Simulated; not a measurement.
# HfN (Fm-3m): notebook, part 2 of 2

### 4 Band structure, r2SCAN

input.yaml reads:

```yaml
crystal:
  lattice:
    - [0.0, 2.256, 2.256]
    - [2.256, 0.0, 2.256]
    - [2.256, 2.256, 0.0]
  atoms:
    - { symbol: Hf, position: [0.0, 0.0, 0.0] }
    - { symbol: "N", position: [0.5, 0.5, 0.5] }
hamiltonian:
  xc: r2scan
  pseudopotentials: { kind: paw }
kpoints:
  mp_grid: { grid: [10, 10, 10] }
  band_path:
    path:
      - [[0.0, 0.0, 0.0], [0.5, 0.0, 0.5], [0.5, 0.25, 0.75], [0.375, 0.375, 0.75], [0.0, 0.0, 0.0], [0.5, 0.5, 0.5], [0.625, 0.25, 0.625], [0.5, 0.25, 0.75], [0.5, 0.5, 0.5], [0.375, 0.375, 0.75]]
      - [[0.625, 0.25, 0.625], [0.5, 0.0, 0.5]]
    npoints: 14
scf:
  occupations: { method: fermi_dirac, width: 0.05 }
  n_extra_bands: 6
output:
  forces: true
  stress: true
  eigenvalues: true
  fatbands: true
```

Potentials or basis: built-in PAW.

Command:

```
$ dft run input.yaml --threads 2 --pin off --max-ram 5632MiB --backend cpu --events-out ev --progress --plain --runs-dir out
```

Log:

```text
Warning: RAYON_NUM_THREADS=2 ignored (pool sized by the plan → 2); use --threads N
scf.n_extra_bands = 6 over 16 filled bands (N_el = 31.0): the run solves 22 bands
Engine: dft, aarch64-unknown-linux-gnu
Pseudopotentials: kind: paw
Pseudopotential: Hf, paw, valence charge 26, recommended cutoff 500 eV (meta_gga), Hf.paw
Pseudopotential: N, paw, valence charge 5, recommended cutoff 500 eV (meta_gga), N.paw
Functional definition: r2SCAN
  parameter k0 = 0.174
  parameter k1 = 0.065
  parameter a1 = 4.9479
  exchange = r2scan_x(k0 = k0, k1 = k1, a1 = a1)
  correlation = r2scan_c
Crystal: 2 atoms, lattice volume = 22.964 Å³
Basis set: ecut = 500 eV, 561 PW (Γ), exchange–correlation on 96×96×96 points (64 copies of the dense FFT grid, shifted against one another)
[... 45 lines left out ...]
  E_ewald      = -5580.690577
  E_core_change = 0.291957  (= ΣΔE_core)
  E_smearing   = -0.006434  (= −TS)
  E_closure    = 0.000000  (closes the sum)
  Σ components = -16121.627204   (vs F -16121.627204, Δ=0.00e0)
--- Forces (eV/Å), atoms counted from 1 ---
  atom   1  Hf    -0.00000000     0.00000000    -0.00000000
  atom   2  N      0.00000000    -0.00000000    -0.00000000
  max |Σ_I F_I| component: 1.60e-29 eV/Å
--- Stress (GPa, compression-positive) ---
        2.597729      -0.000000       0.000000
       -0.000000       2.597729      -0.000000
       -0.000000      -0.000000       2.597729
  P = ⅓ Tr σ = 2.5977 GPa (25.977 kbar)
--- Band table (eV; the first three rows and the last of 47) ---
  k-point 0: bands = ["-40.5879", "-8.3273", "-8.3273", "-8.3273", "5.3993", "10.9999", "10.9999", "10.9999", "11.0395", "11.1429", "11.1429", "11.1429", "20.7997", "20.7997", "20.7997", "23.7750", "23.7750", "23.7750", "26.1700", "26.1700", "26.2053", "34.1200"]
  k-point 1: bands = ["-40.5817", "-8.4313", "-8.3354", "-8.3354", "5.6239", "11.0029", "11.0091", "11.0091", "11.0446", "11.1358", "11.1358", "11.1432", "19.8818", "20.2419", "20.2419", "24.0153", "24.1101", "24.1101", "26.9101", "26.9229", "26.9229", "34.8824"]
  k-point 2: bands = ["-40.5655", "-8.6931", "-8.3564", "-8.3564", "6.2213", "11.0188", "11.0339", "11.0339", "11.0593", "11.1181", "11.1181", "11.1440", "18.1769", "19.2010", "19.2010", "24.4366", "24.9492", "24.9492", "28.3980", "28.6384", "28.6384", "36.6910"]
  k-point 46: bands = ["-40.5016", "-8.9661", "-8.8141", "-8.6793", "6.9598", "11.0571", "11.0668", "11.0732", "11.0953", "11.0973", "11.1190", "11.1496", "17.7530", "18.1458", "18.3483", "24.0739", "26.5138", "29.6796", "29.7226", "30.6700", "34.8134", "36.1910"]
```

fatbands.tsv:

```text
# ik	k_distance	band	e_minus_ef	hf0_l0_5S	hf0_l0_6S	hf0_l1_5P	hf0_l2_5D	hf0_l3_4F	n1_l0_2S	n1_l1_2P
# fermi_ev = 24.171820
# lock_threshold_ev = 1e-12
# [0, 0, 0] at k_distance = 0.000000
# [0.5, 0, 0.5] at k_distance = 1.392550
# [0.5, 0.25, 0.75] at k_distance = 2.088825
# [0.375, 0.375, 0.75] at k_distance = 2.581166
# [0, 0, 0] at k_distance = 4.058188
# [0.5, 0.5, 0.5] at k_distance = 5.264172
# [0.625, 0.25, 0.625] at k_distance = 6.116931
# [0.5, 0.25, 0.75] at k_distance = 6.609271
# [0.5, 0.5, 0.5] at k_distance = 7.593953
# [0.375, 0.375, 0.75] at k_distance = 8.446712
# [0.625, 0.25, 0.625] at k_distance = 8.446712
# [0.5, 0, 0.5] at k_distance = 8.939053
# jumps = 127
# n_points = 142
0	0.000000	0	-64.759692	0.938195	0.060398	0.000000	0.000000	0.000000	0.001393	0.000000
0	0.000000	1	-32.499118	0.000000	0.000000	0.991096	0.000000	0.000004	0.000000	0.008880
0	0.000000	2	-32.499118	0.000000	0.000000	0.991096	0.000000	0.000004	0.000000	0.008880
0	0.000000	3	-32.499118	0.000000	0.000000	0.991096	0.000000	0.000004	0.000000	0.008880
0	0.000000	4	-18.772497	0.040843	0.477378	0.000000	0.000000	0.000000	0.481112	0.000000
0	0.000000	5	-13.171882	0.000000	0.000000	0.000177	0.000000	0.985251	0.000000	0.014509
[... 2262 lines left out ...]
103	6.960943	2	-32.930615	0.000163	0.000925	0.958950	0.016256	0.000015	0.000000	0.023659
103	6.960943	3	-32.722154	0.000000	0.000000	0.984139	0.007446	0.000025	0.002100	0.006214
```

Run time: 4 s. Hardware: 2 threads of Arm Neoverse V1, shared host; peak memory 0.36 GiB.

Results:

| Quantity | Value |
| --- | --- |
| Free energy | -16121.6272 eV |
| Pressure | 2.6 GPa |
| Band gap on the k mesh | none (metal or under the smearing width) |

Levels at the corners of the path, in eV from the Fermi level:
```csv
point,band 12,band 13,band 14,band 15,band 16,band 17,band 18,band 19,band 20,band 21
Γ,-13.03,-3.37,-3.37,-3.37,-0.40,-0.40,-0.40,2.00,2.00,2.03
X,-13.05,-5.96,-4.10,-4.10,-3.96,4.14,5.54,5.54,5.80,8.55
W,-13.01,-6.63,-5.97,-5.97,1.12,1.12,5.55,5.64,6.42,11.17
K,-13.03,-6.80,-6.06,-5.43,-0.91,3.95,4.48,6.15,6.78,9.67
Γ,-13.03,-3.37,-3.37,-3.37,-0.40,-0.40,-0.40,2.00,2.00,2.03
L,-12.91,-9.41,-6.72,-6.72,3.34,3.74,3.74,4.64,9.08,9.08
U,-13.03,-6.80,-6.06,-5.43,-0.91,3.95,4.48,6.15,6.78,9.67
W,-13.01,-6.63,-5.97,-5.97,1.12,1.12,5.55,5.64,6.42,11.17
L,-12.91,-9.41,-6.72,-6.72,3.34,3.74,3.74,4.64,9.08,9.08
K,-13.03,-6.80,-6.06,-5.43,-0.91,3.95,4.48,6.15,6.78,9.67
U,-13.03,-6.80,-6.06,-5.43,-0.91,3.95,4.48,6.15,6.78,9.67
X,-13.05,-5.96,-4.10,-4.10,-3.96,4.14,5.54,5.54,5.80,8.55
```

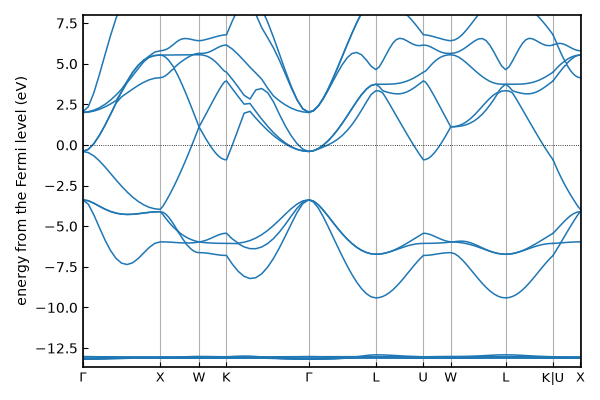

Bands along the path. Deeper bands lie below the picture.

Caveat: spin-orbit coupling is left out, which moves the levels of the heavy elements; the PAW data sets come from PBE, with cores solved anew for the run's functional, which leaves a small shift of forces and pressure.
